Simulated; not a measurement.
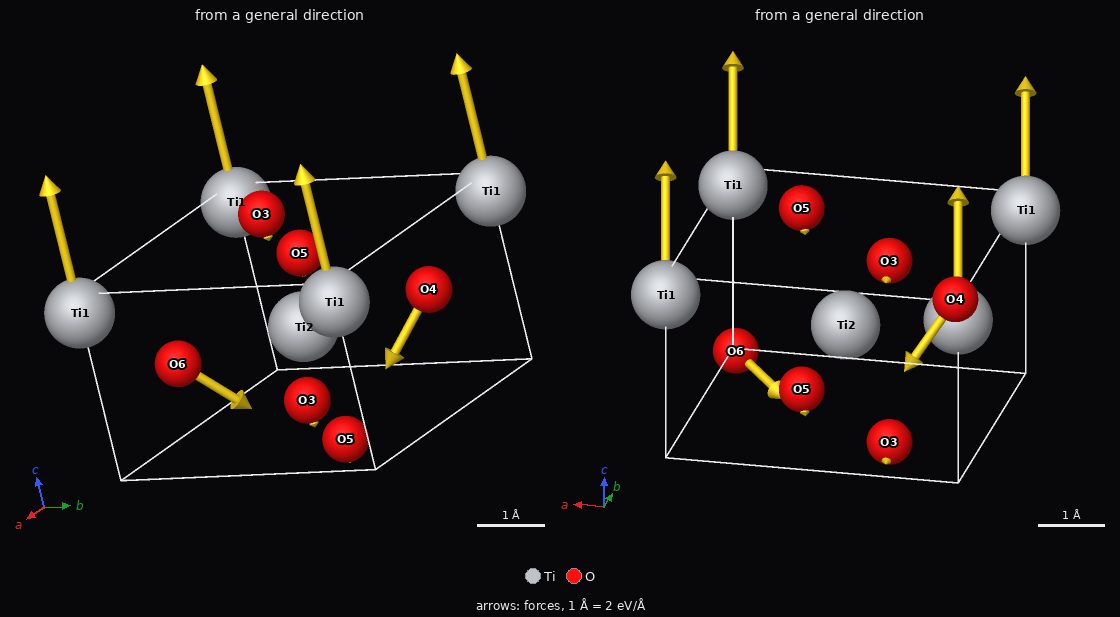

View from two general directions, drawn as a spheres-only model. The simulation cell is outlined; an atom on or near a face, edge or corner is repeated at each equivalent position. The arrows are the computed forces on the atoms.

System: TiO2. The calculation: unnamed code, DFT r2SCAN+U, scalar-relativistic, plane waves, PAW, with E_cut = 500 eV, the zone sampled with 6×6×8 points, Gaussian smearing of 0.05 eV, U_eff = 4.00 eV on Ti d, no spin polarisation.

Question: Is this an equilibrium geometry?

Answer: No. The atoms still feel forces of up to about 3.4 eV/Å, far above a usual threshold of 0.01 to 0.03 eV/Å.

Question: Identify the atom with the maximum force.

Answer: Ti1, about 3.4 eV/Å.

It goes back to a structure as deposited in the Crystallography Open Database. The cell was then strained or its atoms displaced on purpose. A calculation with the program used it as input.

Run time: the r2SCAN+U single point behind this (6 atoms in its input) took 15 s on 2 threads of AMD EPYC 7R43 (Zen 3), with a peak memory of 0.65 GiB. The host was shared with other jobs. The program was a development build.
